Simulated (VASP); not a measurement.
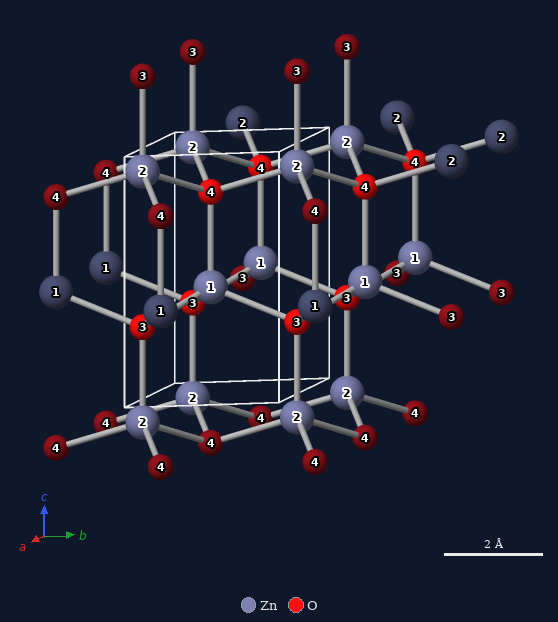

**Figure 1.** The structure as given in the input (ball-and-stick view of the cell of the calculation, repeated 2 × 2 × 1, seen slightly off an axis; neighbours outside the cell are drawn fainter; atoms are numbered from 1 in the order of the input). Near neighbours in the crystal (not all of them lie inside the picture): Zn has 4 O at 1.98 Å; O has 4 Zn at 1.98 Å.

**Geometry relaxation, with input and output: ZnO**

System: ZnO (4 atoms in the cell).
Method: Kohn-Sham DFT of a periodic cell, PBE, VASP PAW PBE potentials, recommended, no spin polarisation (VASP 6.6.1).

The structure derives from an entry of the Crystallography Open Database.

## OSZICAR
```
N       E                     dE             d eps       ncg     rms          rms(c)
DAV:   1     0.306341136394E+03    0.30634E+03   -0.20509E+04  1592   0.262E+03
DAV:   2     0.121342935786E+02   -0.29421E+03   -0.28399E+03  1700   0.470E+02
DAV:   3    -0.204129319360E+02   -0.32547E+02   -0.32318E+02  1872   0.163E+02
DAV:   4    -0.210624622394E+02   -0.64953E+00   -0.64895E+00  1728   0.244E+01
DAV:   5    -0.210674546808E+02   -0.49924E-02   -0.49921E-02  1884   0.207E+00    0.147E+01
RMM:   6    -0.178123428819E+02    0.32551E+01   -0.12001E+01  1584   0.224E+01    0.110E+01
RMM:   7    -0.178542377637E+02   -0.41895E-01   -0.16275E+00  1584   0.122E+01    0.434E+00
RMM:   8    -0.178279468070E+02    0.26291E-01   -0.22162E-01  1584   0.395E+00    0.267E+00
RMM:   9    -0.178283031383E+02   -0.35633E-03   -0.78089E-02  1586   0.308E+00    0.339E-01
RMM:  10    -0.178268875125E+02    0.14156E-02   -0.28826E-02  1594   0.977E-01    0.121E-01
RMM:  11    -0.178275312371E+02   -0.64372E-03   -0.60920E-03  1592   0.772E-01    0.119E-01
RMM:  12    -0.178274634699E+02    0.67767E-04   -0.20820E-03  1601   0.340E-01    0.503E-02
RMM:  13    -0.178275005971E+02   -0.37127E-04   -0.51943E-04  1585   0.118E-01    0.473E-02
RMM:  14    -0.178275029296E+02   -0.23325E-05   -0.77131E-05  1616   0.513E-02    0.313E-02
RMM:  15    -0.178274922496E+02    0.10680E-04   -0.47915E-05  1590   0.600E-02    0.121E-02
RMM:  16    -0.178274930222E+02   -0.77263E-06   -0.80145E-06  1591   0.251E-02    0.861E-03
RMM:  17    -0.178274929749E+02    0.47292E-07   -0.11428E-06  1410   0.975E-03    0.677E-03
RMM:  18    -0.178274930470E+02   -0.72076E-07   -0.18174E-07  1010   0.350E-03
   1 F= -.17827493E+02 E0= -.17827493E+02  d E =-.178275E+02
```

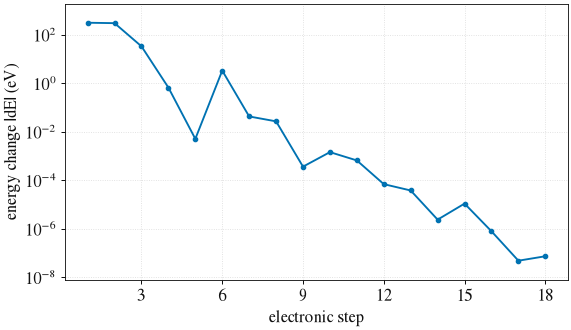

**Figure 2.** Convergence of the self-consistent field: energy change |dE| against the electronic step. It takes 18 electronic steps. The density is held fixed in the first few steps, and dE rises again when its update begins.

## Parts of OUTCAR
```
SYSTEM = ZnO
   PREC = Accurate
   ENCUT = 600
   EDIFF = 1E-7
   ISMEAR = 0
   LREAL = .FALSE.
   LASPH = .TRUE.
   NELM = 80
   ISIF = 4
   GGA = PE
   IBRION = 2
   NSW = 40
   EDIFFG = -0.01

 ion  position               nearest neighbor table
   1  0.333  0.667  0.500-   3 1.98   3 1.98   3 1.98   4 1.98
   2  0.667  0.333  1.000-   4 1.98   4 1.98   4 1.98   3 1.98
   3  0.667  0.333  0.379-   1 1.98   1 1.98   1 1.98   2 1.98
   4  0.333  0.667  0.879-   2 1.98   2 1.98   2 1.98   1 1.98

  LATTYP: Found a hexagonal cell.
 ALAT       =     3.2420830899
 C/A-ratio  =     1.6127761193

  Lattice vectors:

 A1 = (   3.2420830899,   0.0000000000,   0.0000000000)
 A2 = (  -1.6210415450,   2.8077263170,   0.0000000000)
 A3 = (   0.0000000000,   0.0000000000,   5.2287541841)

Analysis of symmetry for initial positions (statically):
=====================================================================
 Subroutine PRICEL returns:
 Original cell was already a primitive cell.

 Routine SETGRP: Setting up the symmetry group for a
 hexagonal supercell.

 Subroutine GETGRP returns: Found 12 space group operations
 (whereof  6 operations were pure point group operations)
 out of a pool of 24 trial point group operations.

The static configuration has the point symmetry C_3v.
 The point group associated with its full space group is C_6v.

Analysis of symmetry for dynamics (positions and initial velocities):
=====================================================================
 Subroutine PRICEL returns:
 Original cell was already a primitive cell.

 Routine SETGRP: Setting up the symmetry group for a
 hexagonal supercell.

 Subroutine GETGRP returns: Found 12 space group operations
 (whereof  6 operations were pure point group operations)
 out of a pool of 24 trial point group operations.

The dynamic configuration has the point symmetry C_3v.
 The point group associated with its full space group is C_6v.

 Subroutine INISYM returns: Found 12 space group operations
 (whereof  6 operations are pure point group operations),
 and found     1 'primitive' translations

----------------------------------------------------------------------------------------

                                     Primitive cell

  volume of cell :      47.5967

  direct lattice vectors                    reciprocal lattice vectors
     3.242083090  0.000000000  0.000000000     0.308443668  0.178080035  0.000000000
    -1.621041545  2.807726317  0.000000000     0.000000000  0.356160069  0.000000000
     0.000000000  0.000000000  5.228754184     0.000000000  0.000000000  0.191250146

  length of vectors
     3.242083090  3.242083090  5.228754184     0.356160069  0.356160069  0.191250146

  position of ions in fractional coordinates (direct lattice)
     0.333333333  0.666666667  0.499827007
     0.666666667  0.333333333  0.999827007
     0.666666667  0.333333333  0.379182993
     0.333333333  0.666666667  0.879182993

  ion indices of the primitive-cell ions
   primitive index   ion index
                 1           1
                 2           2
                 3           3
                 4           4

----------------------------------------------------------------------------------------

 KPOINTS: regular mesh

Automatic generation of k-mesh.
 Grid dimensions read from file:
 generate k-points for:    9    9    5

 Generating k-lattice:

  Cartesian coordinates                     Fractional coordinates (reciprocal lattice)
     0.034271519  0.019786671  0.000000000     0.111111111  0.000000000  0.000000000
     0.000000000  0.039573341  0.000000000     0.000000000  0.111111111  0.000000000
     0.000000000  0.000000000  0.038250029     0.000000000  0.000000000  0.200000000

  Length of vectors
     0.039573341  0.039573341  0.038250029

  Shift w.r.t. Gamma in fractional coordinates (k-lattice)
     0.000000000  0.000000000  0.000000000

 Subroutine IBZKPT returns following result:
 ===========================================

 Found     36 irreducible k-points:

 Following reciprocal coordinates:
            Coordinates               Weight
  0.000000  0.000000  0.000000      1.000000
  0.111111  0.000000  0.000000      6.000000
  0.222222 -0.000000  0.000000      6.000000
  0.333333  0.000000  0.000000      6.000000
  0.444444 -0.000000  0.000000      6.000000
  0.111111  0.111111  0.000000      6.000000
  0.222222  0.111111  0.000000     12.000000
  0.333333  0.111111  0.000000     12.000000
  0.444444  0.111111  0.000000      6.000000
  0.222222  0.222222  0.000000      6.000000
  0.333333  0.222222  0.000000     12.000000
  0.333333  0.333333  0.000000      2.000000
  0.000000  0.000000  0.200000      2.000000
  0.111111  0.000000  0.200000     12.000000
  0.222222 -0.000000  0.200000     12.000000
  0.333333  0.000000  0.200000     12.000000
  0.444444 -0.000000  0.200000     12.000000
  0.111111  0.111111  0.200000     12.000000
  0.222222  0.111111  0.200000     24.000000
  0.333333  0.111111  0.200000     24.000000
  0.444444  0.111111  0.200000     12.000000
  0.222222  0.222222  0.200000     12.000000
  0.333333  0.222222  0.200000     24.000000
  0.333333  0.333333  0.200000      4.000000
 [... further k-points ...]
   k-points           NKPTS =     36   k-points in BZ     NKDIM =     36   number of bands    NBANDS=     22
   number of dos      NEDOS =    301   number of ions     NIONS =      4
   total plane-waves  NPLWV =  32928
   dimension x,y,z NGX =    28 NGY =   28 NGZ =   42
   dimension x,y,z NGXF=    56 NGYF=   56 NGZF=   84
   ions per type =               2   2
   NGX,Y,Z   is equivalent  to a cutoff of  14.36, 14.36, 13.35 a.u.
   NGXF,Y,Z  is equivalent  to a cutoff of  28.72, 28.72, 26.71 a.u.
 SYSTEM =  ZnO
   PREC   = accura    normal or accurate (medium, high low for compatibility)
   ISTART =      0    job   : 0-new  1-cont  2-samecut
   ICHARG =      2    charge: 1-file 2-atom 10-const
   ISPIN  =      1    spin polarized calculation?
   LNONCOLLINEAR =      F non collinear calculations
   LSORBIT =      F    spin-orbit coupling
   LASPH  =      T    aspherical Exc in radial PAW
   ENCUT  =  600.0 eV  44.10 Ry    6.64 a.u.   6.48  6.48 10.44*2*pi/ulx,y,z
   NELM   =     80;   NELMIN=  2; NELMDL= -5     # of ELM steps
   EDIFF  = 0.1E-06   stopping-criterion for ELM
   LREAL  =      F    real-space projection
   EDIFFG = -.1E-01   stopping-criterion for IOM
   NSW    =     40    number of steps for IOM
   IBRION =      2    ionic relax: 0-MD 1-quasi-New 2-CG
   NFREE  =      1    steps in history (QN), initial steepest desc. (CG)
   ISIF   =      4    stress and relaxation
   ISYM   =      2    0-nonsym 1-usesym 2-fastsym
   POTIM  = 0.5000    time-step for ionic-motion
   TEBEG  =    0.0;   TEEND  =   0.0 temperature during run
   PSTRESS=    0.0 pullay stress
   NELECT =      36.0000    total number of electrons
   NUPDOWN=      -1.0000    fix difference up-down
   EMIN   =  10.00;   EMAX   =-10.00  energy-range for DOS
   EFERMI =   0.00;   METHOD = LEGACY
   ISMEAR =     0;   SIGMA  =   0.03  broadening in eV -4-tet -1-fermi 0-gaus
   EFERMI_NEDOS =   21; number of points for ismear=-14 and -15
   IALGO  =     68    algorithm
   IMIX   =      4    mixing-type and parameters
     AMIX     =   0.40;   BMIX     =  1.00
     AMIX_MAG =   1.60;   BMIX_MAG =  1.00
  volume/ion in A,a.u.               =      11.90        80.30
  Fermi-wavevector in a.u.,A,eV,Ry     =   1.491592  2.818700 30.270864  2.224846
  Thomas-Fermi vector in A             =   2.604227
   LORBIT       =      0    0 simple, 1 ext, 2 COOP (PROOUT), +10 PAW based schemes
   GGA     = PE    functional components
   LHFCALC =     F    Hartree Fock is set to
   AEXX    =    0.0000 exact exchange contribution
   IVDW    =     0    specifies the selected vdW correction
   LEPSILON=     F    determine dielectric tensor
   LRPA    =     F    only Hartree local field effects (RPA)
 conjugate gradient relaxation of ions
 non-spin polarized calculation
 RMM-DIIS sequential band-by-band and
 Gauss-broadening in eV      SIGMA  =   0.03
  energy-cutoff  :      600.00
  volume of cell :       47.60
 maximum number of plane-waves:      1623
 NGX is ok and might be reduce to    28
   NGX = 13   NGY = 13   NGZ = 21

 number of electron      36.0000010 magnetization

 Free energy of the ion-electron system (eV)
  ---------------------------------------------------
  ext. energy  EPLUGINS =         0.00000000
  ---------------------------------------------------
  free energy    TOTEN  =       -17.82749305 eV

  energy without entropy =      -17.82749305  energy(sigma->0) =      -17.82749305

 E-fermi :   1.3532     XC(G=0): -10.9118     alpha+bet : -7.9036

 val. band max:        1.2066110330   @ k =   0.0000   0.0000   0.0000
 cond. band min:       1.9881204644   @ k =   0.0000   0.0000   0.0000
 fundamental gap:      0.7815094314
 Fermi energy:         1.3532227885

 k-point     1 :       0.0000    0.0000    0.0000
  band No.  band energies     occupation
      1     -16.8894      2.00000
      2     -16.1690      2.00000
      3      -4.4937      2.00000
      4      -4.4937      2.00000
      5      -4.4460      2.00000
      6      -4.4392      2.00000
      7      -4.3009      2.00000
      8      -4.3009      2.00000
      9      -3.3064      2.00000
     10      -3.3064      2.00000
     11      -3.0954      2.00000
     12      -3.0954      2.00000
     13      -2.8199      2.00000
     14       0.4145      2.00000
     15       0.4145      2.00000
     16       1.1171      2.00000
     17       1.2066      2.00000
     18       1.2066      2.00000
     19       1.9881      0.00000
     20       6.4298      0.00000
     21       9.4020      0.00000
     22      14.1113      0.00000

 k-point     2 :       0.1111    0.0000    0.0000
  band No.  band energies     occupation
      1     -16.8218      2.00000
      2     -16.1389      2.00000
      3      -4.5717      2.00000
      4      -4.4545      2.00000
      5      -4.4060      2.00000
      6      -4.3528      2.00000
      7      -4.2898      2.00000
      8      -4.2453      2.00000
      9      -3.3349      2.00000
     10      -3.3098      2.00000
     11      -3.0895      2.00000
     12      -3.0435      2.00000
     13      -2.8351      2.00000
     14      -0.0296      2.00000
     15       0.2507      2.00000
     16       0.5100      2.00000
     17       1.0357      2.00000
     18       1.1184      2.00000
     19       2.8485      0.00000
     20       6.9332      0.00000
     21       9.3971      0.00000
     22      12.9292      0.00000

 k-point     3 :       0.2222   -0.0000    0.0000
  band No.  band energies     occupation
      1     -16.6416      2.00000
      2     -16.0670      2.00000
      3      -4.7215      2.00000
      4      -4.3977      2.00000
      5      -4.3629      2.00000
      6      -4.2569      2.00000
      7      -4.0909      2.00000
      8      -4.0269      2.00000
      9      -3.4034      2.00000
     10      -3.2958      2.00000
     11      -3.0772      2.00000
     12      -2.9287      2.00000
     13      -2.8319      2.00000
     14      -1.0246      2.00000
     15      -0.3090      2.00000
     16      -0.1638      2.00000
     17       0.7841      2.00000
     18       0.8829      2.00000
     19       4.1235      0.00000
     20       7.9923      0.00000
     21       9.3645      0.00000
     22      11.2245      0.00000

 k-point     4 :       0.3333    0.0000    0.0000
  band No.  band energies     occupation
      1     -16.4127      2.00000
      2     -15.9999      2.00000
      3      -4.8027      2.00000
      4      -4.4474      2.00000
      5      -4.2794      2.00000
      6      -4.0811      2.00000
      7      -3.8822      2.00000
      8      -3.7670      2.00000
      9      -3.3981      2.00000
     10      -3.2310      2.00000
     11      -3.0629      2.00000
     12      -2.9229      2.00000
     13      -2.6486      2.00000
     14      -1.9539      2.00000
     15      -1.0634      2.00000
     16      -0.6540      2.00000
     17       0.3815      2.00000
     18       0.5955      2.00000
     19       5.4675      0.00000
     20       8.7302      0.00000
     21       9.1538      0.00000
     22      10.0324      0.00000

 k-point     5 :       0.4444   -0.0000    0.0000
  band No.  band energies     occupation
      1     -16.2329      2.00000
      2     -15.9808      2.00000
      3      -4.7509      2.00000
      4      -4.5136      2.00000
      5      -4.2404      2.00000
      6      -3.8970      2.00000
      7      -3.8091      2.00000
      8      -3.7209      2.00000
      9      -3.2816      2.00000
     10      -3.1477      2.00000
     11      -3.0491      2.00000
     12      -2.9028      2.00000
     13      -2.6424      2.00000
     14      -2.2496      2.00000
     15      -1.5673      2.00000
     16      -1.0043      2.00000
     17      -0.0122      2.00000
     18       0.3948      2.00000
     19       6.6862      0.00000
     20       8.3369      0.00000
     21       8.7986      0.00000
     22       9.7324      0.00000

 [... the levels of 18 k-points are left out ...]

 k-point    24 :       0.3333    0.3333    0.2000
  band No.  band energies     occupation
      1     -16.0359      2.00000
      2     -16.0359      2.00000
      3      -4.4978      2.00000
      4      -4.2762      2.00000
      5      -4.2762      2.00000
      6      -3.9362      2.00000
      7      -3.6445      2.00000
      8      -3.6445      2.00000
      9      -3.3563      2.00000
     10      -3.2540      2.00000
     11      -3.0126      2.00000
     12      -3.0126      2.00000
     13      -2.3750      2.00000
     14      -2.3750      2.00000
     15      -2.2996      2.00000
     16      -0.7162      2.00000
     17      -0.4752      2.00000
     18      -0.4752      2.00000
     19       8.9603      0.00000
     20       8.9731      0.00000
     21       8.9822      0.00000
     22       9.3412      0.00000

 [... further k-points ...]

------------------------ aborting loop because EDIFF is reached ----------------------------------------

  FORCE on cell =-STRESS in cart. coord.  units (eV):
  Direction    XX          YY          ZZ          XY          YZ          ZX
  --------------------------------------------------------------------------------------
  -------------------------------------------------------------------------------------
  Total        1.7018860      1.7018860      1.6985983     -0.0000000      0.0000000      0.0000000
  in kB       57.2880312     57.2880312     57.1773642     -0.0000000      0.0000000      0.0000000
  external PRESSURE =      57.2511422 kB  Pullay stress =       0.0000000 kB

 VOLUME and BASIS-vectors are now :
 -----------------------------------------------------------------------------
  energy-cutoff  :      600.00
  volume of cell :       47.60
      direct lattice vectors                 reciprocal lattice vectors
     3.242083090  0.000000000  0.000000000     0.308443668  0.178080035  0.000000000
    -1.621041545  2.807726317  0.000000000     0.000000000  0.356160069  0.000000000
     0.000000000  0.000000000  5.228754184     0.000000000  0.000000000  0.191250146

 POSITION                                       TOTAL-FORCE (eV/Angst)
 -----------------------------------------------------------------------------------
     -0.00000      1.87182      2.61347         0.000000     -0.000000      0.004546
      1.62104      0.93591      5.22785        -0.000000      0.000000      0.004546
      1.62104      0.93591      1.98265         0.000000      0.000000     -0.004546
     -0.00000      1.87182      4.59703        -0.000000      0.000000     -0.004546
 -----------------------------------------------------------------------------------
    total drift:                                0.000000      0.000000     -0.000701

  FREE ENERGIE OF THE ION-ELECTRON SYSTEM (eV)
  ---------------------------------------------------
  free  energy   TOTEN  =       -17.8274930470 eV

  energy  without entropy=      -17.8274930470  energy(sigma->0) =      -17.82749305

 reached required accuracy - stopping structural energy minimisation
```

## CONTCAR
```
ZnO
   1.00000000000000
     3.2420830898999999    0.0000000000000000    0.0000000000000000
    -1.6210415450000000    2.8077263170000002    0.0000000000000000
     0.0000000000000000    0.0000000000000000    5.2287541840999996
  Zn              O
     2     2
Direct
     0.3333333332999970    0.6666666667000030    0.4998270072482143
     0.6666666667000030    0.3333333332999970    0.9998270072482143
     0.6666666667000030    0.3333333332999970    0.3791829927517867
     0.3333333332999970    0.6666666667000030    0.8791829927517867

  0.00000000E+00  0.00000000E+00  0.00000000E+00
  0.00000000E+00  0.00000000E+00  0.00000000E+00
  0.00000000E+00  0.00000000E+00  0.00000000E+00
  0.00000000E+00  0.00000000E+00  0.00000000E+00
```

This output came from the following input.

## INCAR
```
SYSTEM = ZnO
PREC = Accurate ; ENCUT = 600
EDIFF = 1E-7 ; ISMEAR = 0
SIGMA = 0.03 ; LREAL = .FALSE.
LASPH = .TRUE. ; NELM = 80
ALGO = Fast ; ISIF = 4
LWAVE = .FALSE. ; LCHARG = .FALSE.
GGA = PE ; IBRION = 2
NSW = 40 ; EDIFFG = -0.01
```

## KPOINTS
```
regular mesh
0
G
  9 9 5
  0 0 0
```

## POSCAR
```
ZnO                                     
1.0
    3.2420830899     -0.0000000000      0.0000000000
   -1.6210415450      2.8077263170      0.0000000000
    0.0000000000     -0.0000000000      5.2287541841
  Zn              O             
     2     2
Direct
     0.3333333332999970    0.6666666667000030    0.4998270072482157
     0.6666666667000030    0.3333333332999970    0.9998270072482157
     0.6666666667000030    0.3333333332999970    0.3791829927517852
     0.3333333332999970    0.6666666667000030    0.8791829927517852
```

Launched with:
```bash
cat potpaw_PBE.64/Zn/POTCAR potpaw_PBE.64/O/POTCAR > POTCAR
mpirun -np 1 vasp_std > vasp.out
```

## Summary

```json
{"quantity": "outcome", "value": "converged"}
{"quantity": "space group (tolerance 0.01 Å)", "value": "P6₃mc (186)"}
{"quantity": "electrons treated", "value": "36"}
{"quantity": "free energy", "value": "−17.8275 eV"}
{"quantity": "Fermi energy", "value": "1.353 eV"}
{"quantity": "gap on the k-point mesh", "value": "0.78 eV"}
{"quantity": "pressure", "value": "5.73 GPa"}
{"quantity": "final volume", "value": "47.60 Å³"}
{"quantity": "largest force (length of the vector)", "value": "0.005 eV/Å"}
{"quantity": "hardware", "value": "1 thread of Intel Xeon @ 2.90GHz (Ice Lake), 64 GiB of memory available, shared host"}
{"quantity": "wall time", "value": "45 s"}
{"quantity": "peak memory", "value": "0.19 GiB"}
```

## Notes

The cell is under a pressure of 5.7 GPa at this level, so it is not at its volume of zero pressure.
